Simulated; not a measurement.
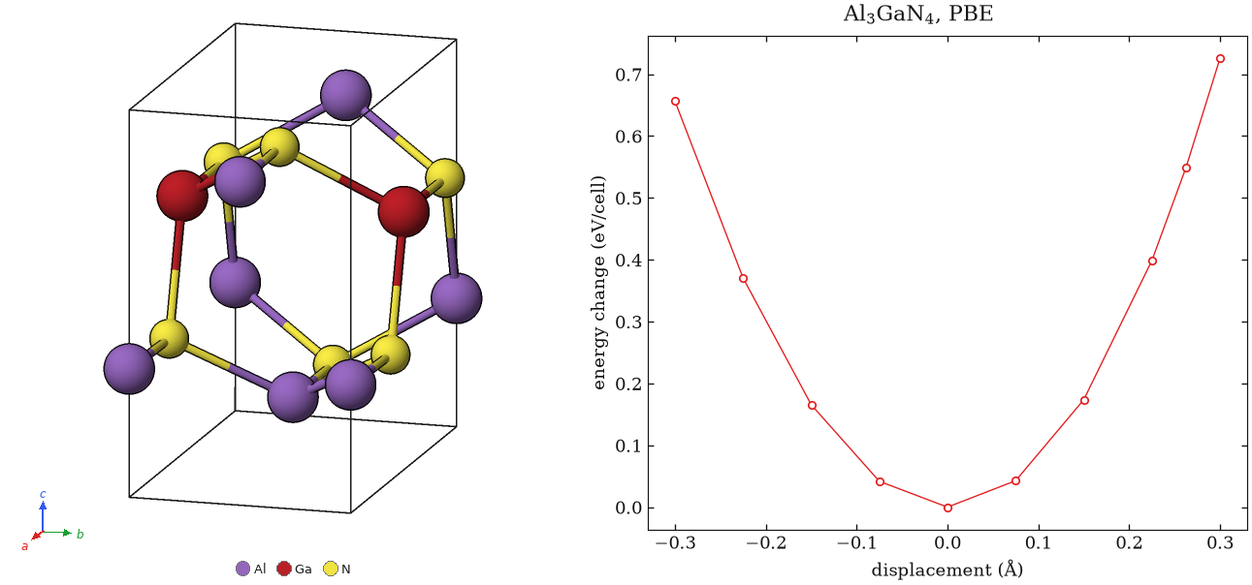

The picture above shows the energy change against displacement for Al₃GaN₄, space group Pm (No. 6). The cell is drawn beside the plot.

Structure:
```xyz
8
Lattice="5.0830 0.0000 -0.0002 0.0000 3.1511 0.0000 -0.0036 0.0000 5.4554" Properties=species:S:1:pos:R:3 pbc="T T T"
Al    2.5418    1.5755    0.9126
Al    0.0003    1.5755    4.5554
Al    0.0036    0.0000    1.8084
Ga    2.5361    0.0000    3.6344
N     0.5572    0.0000    3.6348
N     0.6237    1.5755    0.9119
N     3.1781    1.5755    4.5892
N     3.1689    0.0000    1.7745
```

Method: all atoms of one element of a crystal moved along a line, all else fixed, by plane-wave density functional theory with PAW datasets, free energies less that of the undisturbed cell, pressure positive in compression; scalar-relativistic. Level: PBE, no spin polarisation.

wave cutoff 420 eV; k mesh 6×8×4; occupations Gaussian; smearing width 0.05 eV; k shift (0, 0, 0) (mesh steps); start relaxed; moved element Ga; direction (0.7071, −0.7071, 0) (Cartesian unit vector).

From this curve and the settings, what does the calculation give for the force along the direction (sum over moved atoms), pressure and gap on the k mesh at the same points?

The force along the direction (sum over moved atoms) falls from 4.35 eV/Å at displacement −0.3000 Å to −5.08 eV/Å at 0.3000 Å, and changes sign near 0.000 Å. The pressure goes from 2.308 GPa at displacement −0.3000 Å to 3.055 GPa at 0.3000 Å, not monotonically, with a low of 0.003 GPa at 0.0000 Å. The gap on the k mesh stays open and runs from 2.828 eV at displacement −0.3000 Å to 3.176 eV at 0.3000 Å, with its largest value, 3.374 eV, at 0.0000 Å.

```
displacement (Å)  force along the direction (sum over moved atoms) (eV/Å)  pressure (GPa)  gap on the k mesh (eV)
         -0.3000                                                     4.35           2.308                   2.828
         -0.2250                                                     3.27           1.303                   2.998
         -0.1500                                                     2.19           0.571                   3.154
         -0.0750                                                     1.11           0.131                   3.286
          0.0000                                                     0.00           0.003                   3.374
          0.0750                                                    -1.15           0.208                   3.336
          0.1500                                                    -2.36           0.767                   3.285
          0.2250                                                    -3.66           1.707                   3.231
          0.2625                                                    -4.36           2.328                   3.203
          0.3000                                                    -5.08           3.055                   3.176
```

Time and hardware: 10 of the runs behind this (PBE single point; inputs of 8 atoms) took 11 to 20 s of wall time each (median 12 s), on 2 threads of Intel Xeon at 2.7 GHz. Launch command: `dft run input.yaml --threads 2 --pin off --max-ram 5120MiB --backend cpu --events-out ev --progress --plain --runs-dir out`. The hosts were shared with other jobs. The program was a development build.
